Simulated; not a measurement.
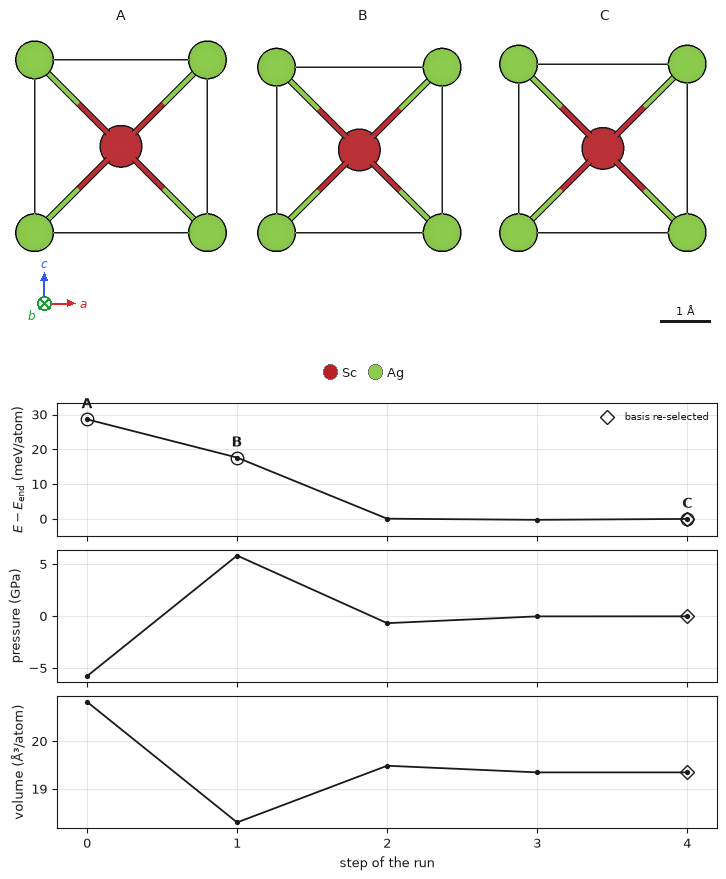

Frames of a relaxation of solid ScAg (a generated structure, set up in Pm-3m), marked on the history of the run. The picture is a ball-and-stick view of the cell of the calculation, seen along the b axis.

Case: Au → Ag, Y → Sc on all its sites, cell and atoms relaxed.

The calculation used DFT PBEsol, scalar-relativistic, plane waves, PAW.

Input file:
```yaml
crystal:
  lattice:
    - [3.4663738021, 0.0, 0.0]
    - [0.0, 3.4663738021, 0.0]
    - [0.0, 0.0, 3.4663738021]
  atoms:
    - { symbol: Sc, position: [0.5, 0.5, 0.5] }
    - { symbol: Ag, position: [0.0, 0.0, 0.0] }
basis:
  ecutwfc: 420
kpoints:
  mp_grid: { grid: [12, 12, 12] }
hamiltonian:
  xc: pbesol
scf:
  occupations: { method: gaussian, width: 0.1 }
output:
  forces: true
  stress: true
  eigenvalues: true
relax:
  adjacent_minimum: "off"
  f_tol: 0.01
  max_steps: 60
  cell: { stress_tol: 0.1 }
```

Launched with:
```bash
dft run input.yaml --threads 1 --pin off --max-ram 2560MiB --backend cpu --events-out ev --progress --plain --runs-dir out
```

**What happens along the run?**

Over 3 accepted moves (4 points after the start) the energy falls by 28.6 meV per atom. All forces vanish by symmetry, so only the cell relaxes. The pressure goes from −5.77 to −0.02 GPa. At 1 point the geometry stayed and the basis and grid were re-selected for the new cell (energy shift of 0.3 meV per atom at most each time). The atoms keep their places relative to the cell (all moves are under 0.005 Å). The drawn cell changes as follows: a = b = c 3.466 → 3.382 Å (−2.4 %); the volume changes by −7.1 %. Some distances before and after: Sc1–Sc1 3.466 → 3.382 Å, Sc1–Ag2 3.002 → 2.929 Å. The space group stays Pm-3m (No. 221). From step 0 to 1: volume −12.1 %, energy −11.0 meV per atom. From step 1 to 4: volume +5.7 %, energy −17.6 meV per atom.

Timing: the PBEsol cell relaxation behind this (2 atoms in its input) needed 18 s on one thread of Arm Neoverse V1, with a peak memory of 0.36 GiB. The host was shared, so the time is rough. The program was a development build.
